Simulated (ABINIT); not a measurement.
# Dielectric calculation of CdSe (part 3 of 3)

The same run, continued: CdSe (4 atoms in the cell); Kohn-Sham DFT of a periodic cell, PBE, PseudoDojo NC SR PBE v0.5 standard, no spin polarisation (ABINIT 10.8.3); cutoff 1387.78 eV, 4×4×2 k-mesh, fixed occupations. The structure derives from an entry of the Crystallography Open Database. The settings are looser than a standard set-up, so the numbers are not reference values.

Geometry of the input (Å; fractional positions):
```
4.3000  0.0000  0.0000
-2.1500  3.7239  0.0000
0.0000  0.0000  7.0200
Cd 0.6667  0.3333  0.5000
Cd 0.3333  0.6667  0.0000
Se 0.6667  0.3333  0.8850
Se 0.3333  0.6667  0.3850
```

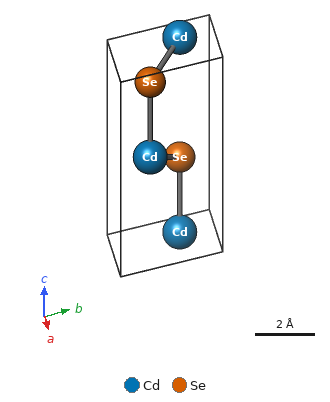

**Figure 1.** The structure as given in the input (ball-and-stick view of the cell of the calculation, seen at an oblique angle).

What the program printed, continued
```
     iter   2DEtotal(Ha)        deltaE(Ha) residm    vres2
-ETOT  1  -27.568548542616     -2.757E+01 5.425E-01 0.000E+00
 ETOT  2  -27.719916320611     -1.514E-01 1.029E-02 0.000E+00
 ETOT  3  -27.725185540121     -5.269E-03 1.935E-03 0.000E+00
 ETOT  4  -27.725522182339     -3.366E-04 6.210E-05 0.000E+00
 ETOT  5  -27.725547695714     -2.551E-05 1.314E-05 0.000E+00
 ETOT  6  -27.725549829513     -2.134E-06 5.295E-07 0.000E+00
 ETOT  7  -27.725550020337     -1.908E-07 1.126E-07 0.000E+00
 ETOT  8  -27.725550038172     -1.783E-08 5.129E-09 0.000E+00
 ETOT  9  -27.725550039890     -1.718E-09 1.083E-09 0.000E+00
 ETOT 10  -27.725550040059     -1.689E-10 5.221E-11 0.000E+00
 ETOT 11  -27.725550040075     -1.684E-11 1.088E-11 0.000E+00
 ETOT 12  -27.725550040077     -1.762E-12 5.419E-13 0.000E+00
 ETOT 13  -27.725550040077     -1.990E-13 1.114E-13 0.000E+00
 ETOT 14  -27.725550040077     -7.105E-15 5.685E-15 0.000E+00
 ETOT 15  -27.725550040077     -3.908E-14 1.153E-15 0.000E+00
 ETOT 16  -27.725550040077      6.750E-14 7.922E-17 0.000E+00
 ETOT 17  -27.725550040077     -1.421E-14 1.337E-17 0.000E+00
 ETOT 18  -27.725550040077     -1.066E-14 1.349E-18 0.000E+00
 ETOT 19  -27.725550040077      0.000E+00 9.992E-19 0.000E+00

 At SCF step   19   max residual=  9.99E-19 < tolwfr=  1.00E-18 =>converged.
================================================================================

 ----iterations are completed or convergence reached----

 Mean square residual over all n,k,spin=   54.782E-20; max=  99.925E-20
 dfpt_looppert : ek2=    3.2303551348E+01
          f-sum rule ratio=    9.9972669612E-01
 Expectation of eigenvalue derivatives (hartree) for nkpt=  16  k points:
  (in case of degenerate eigenvalues, averaged derivative)
 kpt#   1, nband= 36, wtk=  0.06250, kpt=  0.0000  0.0000  0.2500 (reduced coord)
   0.00000   -0.00000    0.00001   -0.00001    0.00000    0.00000   -0.00000   -0.00000
   0.00000    0.00000   -0.00000   -0.00000    0.00000   -0.00000    0.00000    0.00000
  -0.00000   -0.00000    0.01510   -0.01483    0.00180    0.00180   -0.00275   -0.00275
   0.01297    0.00302    0.00302   -0.00221   -0.00221   -0.04230    0.13624   -0.20913
   0.02759    0.02759   -0.03102   -0.03102
 prteigrs : prtvol=0 or 1, do not print more k-points.

 2DEtotal=   -0.2772555004E+02 Ha. Also 2DEtotal=   -0.754450651023E+03 eV
    (  non-var. 2DEtotal :   -2.7725550038E+01 Ha)
================================================================================

 ---- first-order wavefunction calculations are completed ----

 Total localisation tensor (bohr^2) in cartesian coordinates
  WARNING : still subject to testing - especially symmetries.
      direction              matrix element
   alpha     beta       real part   imaginary part
     1        1       1.2634661999   -0.0000000000
     1        2      -0.4376775300   -0.0000000000
     1        3       0.0000000000    0.0000000000
     2        1      -0.4376775300   -0.0000000000
     2        2       0.7580797192    0.0000000000
     2        3       0.0000000000    0.0000000000
     3        1       0.0000000000    0.0000000000
     3        2       0.0000000000    0.0000000000
     3        3       0.6744861074    0.0000000000

 respfn : d/dk was computed, but no 2DTE, so no DDB output.

================================================================================
== DATASET  3 ==================================================================

--- !DatasetInfo
iteration_state: {dtset: 3, }
dimensions: {natom: 4, nkpt: 16, mband: 36, nsppol: 1, nspinor: 1, nspden: 1, mpw: 13221, }
cutoff_energies: {ecut:  51.0, pawecutdg:  -1.0, }
electrons: {nelect:   7.20000000E+01, charge:   0.00000000E+00, occopt:   1.00000000E+00, tsmear:   1.00000000E-02, }
meta: {optdriver: 1, rfelfd: 3, }
...

 mkfilename : getwfk/=0, take file _WFK from output of DATASET   1.

 mkfilename : getddk/=0, take file _1WF from output of DATASET   2.

 Exchange-correlation functional for the present dataset will be:
  GGA: Perdew-Burke-Ernzerhof functional - ixc=11
  J.P.Perdew, K.Burke, M.Ernzerhof, PRL 77, 3865 (1996)

 Real(R)+Recip(G) space primitive vectors, cartesian coordinates (Bohr,Bohr^-1):
 R(1)=  8.1258223  0.0000000  0.0000000  G(1)=  0.1230645  0.0710513  0.0000000
 R(2)= -4.0629112  7.0371686  0.0000000  G(2)=  0.0000000  0.1421026  0.0000000
 R(3)=  0.0000000  0.0000000 13.2658774  G(3)=  0.0000000  0.0000000  0.0753814
 Unit cell volume ucvol=  7.5857977E+02 bohr^3
 Angles (23,13,12)=  9.00000000E+01  9.00000000E+01  1.20000000E+02 degrees
 setup1 : take into account q-point for computing boxcut.

 getcut: wavevector=  0.0000  0.0000  0.0000  ngfft=  54  54  90
         ecut(hartree)=     51.000   => boxcut(ratio)=   2.06764
--------------------------------------------------------------------------------

 ==>  initialize data related to q vector <==

 The list of irreducible perturbations for this q vector is:
    1)    idir= 1    ipert=   6
    2)    idir= 3    ipert=   6

================================================================================

 The perturbation idir=   2  ipert=   6 is
 symmetric of a previously calculated perturbation.
 So, its SCF calculation is not needed.

--------------------------------------------------------------------------------
 Perturbation wavevector (in red.coord.)   0.000000  0.000000  0.000000
 Perturbation : homogeneous electric field along direction   1
 The set of symmetries contains only one element for this perturbation.
 symkpt : not enough symmetry to change the number of k points.

--------------------------------------------------------------------------------

--------------------------------------------------------------------------------

 Initialisation of the first-order wave-functions :
  ireadwf=   0

--- !BeginCycle
iteration_state: {dtset: 3, }
solver: {iscf: 7, nstep: 80, nline: 4, wfoptalg: 0, }
tolerances: {tolvrs: 1.00E-09, }
...

     iter   2DEtotal(Ha)        deltaE(Ha) residm    vres2
-ETOT  1  -344.30655727718     -3.443E+02 4.459E+02 1.291E+05
 ETOT  2  -377.74689390993     -3.344E+01 1.594E+01 8.917E+03
 ETOT  3  -380.74880340875     -3.002E+00 6.201E+00 4.544E+02
 ETOT  4  -381.12150173706     -3.727E-01 3.630E-01 1.055E+02
 ETOT  5  -381.20609215377     -8.459E-02 3.252E-01 1.353E+00
 ETOT  6  -381.22252133063     -1.643E-02 2.195E-02 7.788E-01
 ETOT  7  -381.22693978838     -4.418E-03 2.295E-02 1.317E-01
 ETOT  8  -381.22813159224     -1.192E-03 1.545E-03 5.020E-03
 ETOT  9  -381.22845607088     -3.245E-04 1.741E-03 2.647E-03
 ETOT 10  -381.22854726724     -9.120E-05 1.177E-04 1.018E-03
 ETOT 11  -381.22857300330     -2.574E-05 1.364E-04 1.543E-04
 ETOT 12  -381.22858031499     -7.312E-06 9.406E-06 4.581E-05
 ETOT 13  -381.22858240086     -2.086E-06 1.102E-05 1.284E-05
 ETOT 14  -381.22858300033     -5.995E-07 7.688E-07 8.912E-07
 ETOT 15  -381.22858317201     -1.717E-07 9.112E-07 5.853E-07
 ETOT 16  -381.22858322160     -4.959E-08 6.365E-08 6.083E-08
 ETOT 17  -381.22858323591     -1.431E-08 7.675E-08 1.146E-07
 ETOT 18  -381.22858324006     -4.141E-09 5.326E-09 1.081E-07
 ETOT 19  -381.22858324124     -1.183E-09 6.440E-09 1.163E-07
 ETOT 20  -381.22858324157     -3.333E-10 4.510E-10 1.810E-07
 ETOT 21  -381.22858324168     -1.052E-10 5.531E-10 2.455E-07
 ETOT 22  -381.22858324170     -1.876E-11 3.807E-11 2.558E-07
 ETOT 23  -381.22858324172     -1.984E-11 4.304E-11 1.582E-07
 ETOT 24  -381.22858324173     -1.336E-11 2.739E-12 5.338E-08
 ETOT 25  -381.22858324173     -4.491E-12 1.621E-12 1.787E-10

 At SCF step   25       vres2   =  1.79E-10 < tolvrs=  1.00E-09 =>converged.
-open ddk wf file :runo_DS2_1WF13
-open ddk wf file :runo_DS2_1WF14
-open ddk wf file :runo_DS2_1WF15
================================================================================

 ----iterations are completed or convergence reached----

 Mean square residual over all n,k,spin=   13.252E-15; max=  16.209E-13

 2DEtotal=   -0.3812285832E+03 Ha. Also 2DEtotal=   -0.103737582266E+05 eV
    (  non-var. 2DEtotal :   -3.8122858102E+02 Ha)

--------------------------------------------------------------------------------
 Perturbation wavevector (in red.coord.)   0.000000  0.000000  0.000000
 Perturbation : homogeneous electric field along direction   3
 The set of symmetries contains only one element for this perturbation.
 symkpt : not enough symmetry to change the number of k points.

--------------------------------------------------------------------------------

--------------------------------------------------------------------------------

 Initialisation of the first-order wave-functions :
  ireadwf=   0

--- !BeginCycle
iteration_state: {dtset: 3, }
solver: {iscf: 7, nstep: 80, nline: 4, wfoptalg: 0, }
tolerances: {tolvrs: 1.00E-09, }
...

     iter   2DEtotal(Ha)        deltaE(Ha) residm    vres2
-ETOT  1  -66.497574924710     -6.650E+01 5.492E+00 3.321E+04
 ETOT  2  -72.282095428247     -5.785E+00 4.564E-01 2.144E+03
 ETOT  3  -72.795801363308     -5.137E-01 1.730E-02 1.288E+02
 ETOT  4  -72.838255489274     -4.245E-02 2.177E-03 1.246E+01
 ETOT  5  -72.840897444131     -2.642E-03 1.049E-04 2.888E-01
 ETOT  6  -72.840977942223     -8.050E-05 9.272E-06 7.252E-02
 ETOT  7  -72.841000015238     -2.207E-05 6.611E-07 1.315E-02
 ETOT  8  -72.841003107003     -3.092E-06 4.593E-08 4.321E-04
 ETOT  9  -72.841003188707     -8.170E-08 9.207E-09 3.212E-05
 ETOT 10  -72.841003195966     -7.260E-09 5.506E-10 2.530E-06
 ETOT 11  -72.841003196982     -1.016E-09 1.891E-10 1.600E-07
 ETOT 12  -72.841003197053     -7.103E-11 1.040E-11 8.777E-09
 ETOT 13  -72.841003197059     -5.983E-12 3.683E-12 9.341E-10

 At SCF step   13       vres2   =  9.34E-10 < tolvrs=  1.00E-09 =>converged.
-open ddk wf file :runo_DS2_1WF13
-open ddk wf file :runo_DS2_1WF14
-open ddk wf file :runo_DS2_1WF15
================================================================================

 ----iterations are completed or convergence reached----

 Mean square residual over all n,k,spin=   24.419E-15; max=  36.831E-13

 2DEtotal=   -0.7284100320E+02 Ha. Also 2DEtotal=   -0.198210467254E+04 eV
    (  non-var. 2DEtotal :   -7.2841001351E+01 Ha)
================================================================================

 ---- first-order wavefunction calculations are completed ----

 ==> Compute Derivative Database <==
 The violation of the charge neutrality conditions
 by the effective charges is as follows :
    atom        electric field
 displacement     direction
       1               1       -0.873700        0.000000
       1               2        0.000000        0.000000
       1               3        0.000000        0.000000
       2               1       -0.000000        0.000000
       2               2       -0.873700        0.000000
       2               3        0.000000        0.000000
       3               1        0.000000        0.000000
       3               2        0.000000        0.000000
       3               3        0.019733        0.000000

 Effective charge tensors after
 imposition of the charge neutrality (if requested by user),
 and eventual restriction to some part :
   atom    displacement
         1         1    2.440651E+00    0.000000E+00    0.000000E+00
         1         2    1.728504E-15    2.440651E+00    0.000000E+00
         1         3    0.000000E+00    0.000000E+00    2.175701E+00
         2         1    2.440651E+00    0.000000E+00    0.000000E+00
         2         2   -4.086651E-15    2.440651E+00    0.000000E+00
         2         3    0.000000E+00    0.000000E+00    2.175701E+00
         3         1   -2.440651E+00    0.000000E+00    0.000000E+00
         3         2    4.124164E-16   -2.440651E+00    0.000000E+00
         3         3    0.000000E+00    0.000000E+00   -2.175701E+00
         4         1   -2.440651E+00    0.000000E+00    0.000000E+00
         4         2    1.945731E-15   -2.440651E+00    0.000000E+00
         4         3    0.000000E+00    0.000000E+00   -2.175701E+00
 Now, the imaginary part of the dynamical matrix is zeroed

  Dielectric tensor, in cartesian coordinates,
     j1       j2             matrix element
  dir pert dir pert     real part    imaginary part

   1    6   1    6         8.9219159849        -0.0000000000

   2    6   2    6         8.9219159852        -0.0000000000

   3    6   3    6         6.3789404553        -0.0000000000

  Effective charges, in cartesian coordinates,
  (from electric field response)
   if specified in the inputs, charge neutrality has been imposed
     j1       j2             matrix element
  dir pert dir pert     real part    imaginary part

   1    1   1    6         2.4406508613         0.0000000000
   1    2   1    6         2.4406508613         0.0000000000
   1    3   1    6        -2.4406508613         0.0000000000
   1    4   1    6        -2.4406508613         0.0000000000

   2    1   2    6         2.4406508613         0.0000000000
   2    2   2    6         2.4406508613         0.0000000000
   2    3   2    6        -2.4406508613         0.0000000000
   2    4   2    6        -2.4406508613         0.0000000000

   3    1   3    6         2.1757008752         0.0000000000
   3    2   3    6         2.1757008752         0.0000000000
   3    3   3    6        -2.1757008752         0.0000000000
   3    4   3    6        -2.1757008752         0.0000000000

== END DATASET(S) ==============================================================
================================================================================

 -outvars: echo values of variables after computation  --------
            acell      8.1258223414E+00  8.1258223414E+00  1.3265877404E+01 Bohr
           etotal1    -5.9322810990E+02
           etotal2    -2.7725550040E+01
           etotal3    -7.2841003197E+01
            fcart1    -1.3254758030E-28 -7.6526381162E-29  5.8215247979E-03
                       3.9764274089E-28  2.2957914349E-28  5.8215247979E-03
                      -1.3254758030E-28 -7.6526381162E-29 -5.8215247979E-03
                      -1.3254758030E-28 -7.6526381162E-29 -5.8215247979E-03
            fcart3     0.0000000000E+00  0.0000000000E+00  0.0000000000E+00
                       0.0000000000E+00  0.0000000000E+00  0.0000000000E+00
                       0.0000000000E+00  0.0000000000E+00  0.0000000000E+00
                       0.0000000000E+00  0.0000000000E+00  0.0000000000E+00
            rprim      1.0000000000E+00  0.0000000000E+00  0.0000000000E+00
                      -5.0000000000E-01  8.6602540380E-01  0.0000000000E+00
                       0.0000000000E+00  0.0000000000E+00  1.0000000000E+00
           strten1    -1.3430439083E-04 -1.3430439130E-04 -5.4441199298E-05
                       0.0000000000E+00  0.0000000000E+00  0.0000000000E+00
           strten3     0.0000000000E+00  0.0000000000E+00  0.0000000000E+00
                       0.0000000000E+00  0.0000000000E+00  0.0000000000E+00
           xangst      2.1500000000E+00  1.2413030788E+00  3.5100000000E+00
                       7.7101942769E-17  2.4826061576E+00  0.0000000000E+00
                       2.1500000000E+00  1.2413030788E+00  6.2127000000E+00
                       7.7101942769E-17  2.4826061576E+00  2.7027000000E+00
             xred      6.6666666667E-01  3.3333333333E-01  5.0000000000E-01
                       3.3333333333E-01  6.6666666667E-01  0.0000000000E+00
                       6.6666666667E-01  3.3333333333E-01  8.8500000000E-01
                       3.3333333333E-01  6.6666666667E-01  3.8500000000E-01
 Calculation completed.
```

File anaddb.abo
```
.Version 10.8.3 of ANADDB
================================================================================

 -outvars_anaddb: echo values of input variables ----------------------

 Flags :
     dieflag         2
 Miscellaneous information :
         asr         1

================================================================================

 read the DDB information and perform some checks

  ==== Info on the Cryst% object ====
 Real(R)+Recip(G) space primitive vectors, cartesian coordinates (Bohr,Bohr^-1):
 R(1)=  8.1258223  0.0000000  0.0000000  G(1)=  0.1230645  0.0710513  0.0000000
 R(2)= -4.0629112  7.0371686  0.0000000  G(2)=  0.0000000  0.1421026  0.0000000
 R(3)=  0.0000000  0.0000000 13.2658774  G(3)=  0.0000000  0.0000000  0.0753814
 Unit cell volume ucvol=  7.5857977E+02 bohr^3
 Angles (23,13,12)=  9.00000000E+01  9.00000000E+01  1.20000000E+02 degrees
 Time-reversal symmetry is present
 Reduced atomic positions [iatom, xred, symbol]:
    1)    0.6666667  0.3333333  0.5000000  Cd
    2)    0.3333333  0.6666667  0.0000000  Cd
    3)    0.6666667  0.3333333  0.8850000  Se
    4)    0.3333333  0.6666667  0.3850000  Se

 DDB file with 3 blocks has been read.

================================================================================

 Dielectric Tensor and Effective Charges

 anaddb : Zero the imaginary part of the Dynamical Matrix at Gamma,
   and impose the ASR on the effective charges

 The violation of the charge neutrality conditions
 by the effective charges is as follows :
    atom        electric field
 displacement     direction
       1               1       -0.873700        0.000000
       1               2        0.000000        0.000000
       1               3        0.000000        0.000000
       2               1        0.000000        0.000000
       2               2       -0.873700        0.000000
       2               3        0.000000        0.000000
       3               1        0.000000        0.000000
       3               2        0.000000        0.000000
       3               3        0.019733        0.000000

 Effective charge tensors after
 imposition of the charge neutrality (if requested by user),
 and eventual restriction to some part :
   atom    displacement
         1         1    2.440651E+00    0.000000E+00    0.000000E+00
         1         2   -4.903095E-17    2.440651E+00    0.000000E+00
         1         3    0.000000E+00    0.000000E+00    2.175701E+00
         2         1    2.440651E+00    0.000000E+00    0.000000E+00
         2         2   -4.903095E-17    2.440651E+00    0.000000E+00
         2         3    0.000000E+00    0.000000E+00    2.175701E+00
         3         1   -2.440651E+00    0.000000E+00    0.000000E+00
         3         2    4.903095E-17   -2.440651E+00    0.000000E+00
         3         3    0.000000E+00    0.000000E+00   -2.175701E+00
         4         1   -2.440651E+00    0.000000E+00    0.000000E+00
         4         2    4.903095E-17   -2.440651E+00    0.000000E+00
         4         3    0.000000E+00    0.000000E+00   -2.175701E+00
 Now, the imaginary part of the dynamical matrix is zeroed

================================================================================

 anaddb : the run completed successfully.
```

The ABINIT run behind this (4 atoms in its input) took 14 min of wall time on 4 MPI ranks of Arm Neoverse V1. The host was shared with other jobs, which can slow a run.
